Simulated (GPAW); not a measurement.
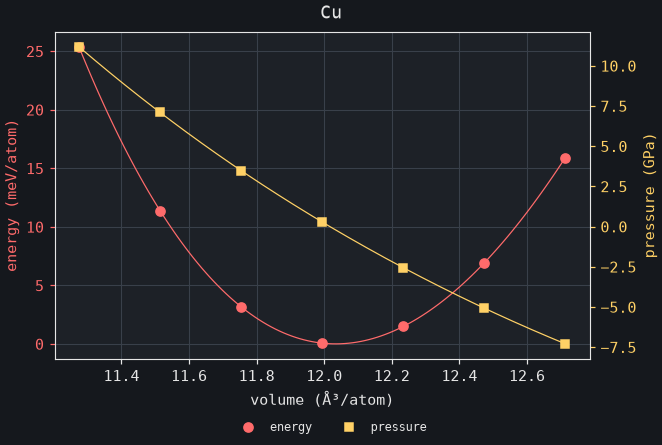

Calculation (GPAW 26.7.0): PAW DFT in plane waves, on a grid or in atomic orbitals, no spin polarisation; energies at scaled volumes of the given cell, shape and fractions fixed, counted from the fit's minimum, third-order Birch-Murnaghan fit. Level: PBEsol.

```json
{"setting": "k mesh", "value": "11×11×11"}
{"setting": "occupations", "value": "Fermi–Dirac"}
{"setting": "smearing width", "value": "0.05 eV"}
{"setting": "potentials", "value": "PAW data sets made by gpaw setup for the functional"}
{"setting": "wave cutoff", "value": "600 eV"}
{"setting": "program settings", "value": "basis pw"}
```

Cell as given: a = 4.159 Å, b = 4.159 Å, c = 2.475 Å, α = 90.00°, β = 90.00°, γ = 145.93°; 2 atoms.

**Figure.** Energy and pressure against volume for Cu, space group Cmcm (No. 63).

A third-order Birch–Murnaghan fit gives V0 = 12.03 Å³/atom, B0 = 148 GPa and B′ = 5.1. The energy is 25.37 meV/atom at volume 11.27 Å³/atom and 15.91 meV/atom at 12.71 Å³/atom; the lowest computed point is at volume 11.99 Å³/atom (0.06 meV/atom). The pressure falls from 11.18 GPa at volume 11.27 Å³/atom to −7.30 GPa at 12.71 Å³/atom, and changes sign near 12.02 Å³/atom.

Keep in mind: the atomic fractions, and in a volume scan the shape, are frozen while scaling, which makes layered, chain and framework solids too stiff.

Run time: the PBEsol equation of state behind this (2 atoms in its input) took 18 min on one thread of Arm Neoverse V1. The host was shared with other jobs, which can slow a run.
